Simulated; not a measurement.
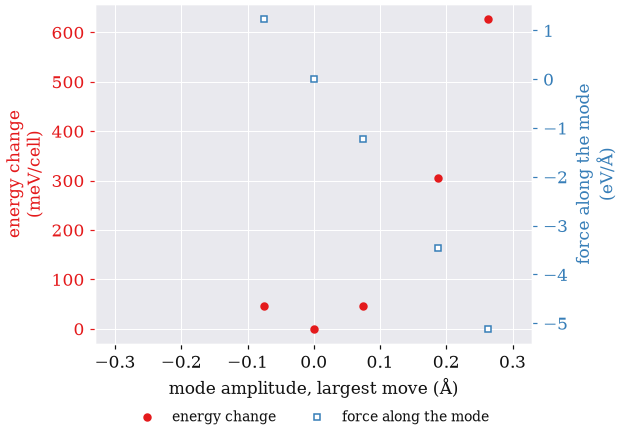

The figure shows the energy change and force along the mode against mode amplitude for Ge, space group I4_1/amd (No. 141).

Structure:
```
CELL_PARAMETERS angstrom
-2.56301 2.56301 1.39666
2.56301 -2.56301 1.39666
2.56301 2.56301 -1.39666
ATOMIC_POSITIONS crystal
Ge 0.25000 0.75000 0.50000
Ge 0.50000 0.50000 0.00000
```

Displacement pattern for amplitude 1 (x, y, z for each atom, in the order of the cell):
```json
{"atom": "Ge1", "x": "0.71", "y": "0.71", "z": "0.00"}
{"atom": "Ge2", "x": "-0.71", "y": "-0.71", "z": "0.00"}
```

How it was computed, with an electronic-structure code: a normal mode of the cell frozen into a crystal at growing amplitude, by plane-wave density functional theory with PAW datasets, free energies less that of the undisturbed cell; scalar-relativistic. Level: PBEsol, no spin polarisation.

```tsv
setting	value
wave cutoff	420 eV
k mesh	24×24×24
occupations	Gaussian
smearing width	0.15 eV
k shift	(0, 0, 0) (mesh steps)
start	relaxed
```

The points at mode amplitude −0.225, −0.075, 0.15 and 0.3 follow from computed ones by symmetry.

The points at mode amplitude −0.3000 Å, −0.2250 Å, −0.1500 Å, 0.1500 Å, 0.2250 Å and 0.3000 Å are left out of the plot. What values does the calculation give there?

| mode amplitude, largest move (Å) | energy change (meV/cell) | force along the mode (eV/Å) |
| --- | --- | --- |
| −0.3000 | 834.0 | 5.9 |
| −0.2250 | 450.5 | 4.3 |
| −0.1500 | 190.2 | 2.7 |
| 0.1500 | 190.2 | −2.7 |
| 0.2250 | 450.5 | −4.3 |
| 0.3000 | 834.0 | −5.9 |

Timing: 7 of the runs behind this (PBEsol single point; inputs of 2 atoms) took 19 to 77 s of wall time each (median 55 s), on 2 threads of Intel Xeon Platinum 8488C (Sapphire Rapids). Launch command: `dft run input.yaml --threads 2 --pin off --max-ram 5120MiB --backend cpu --events-out ev --progress --plain --runs-dir out`. The hosts were shared, so the times are rough. The program was a development build.
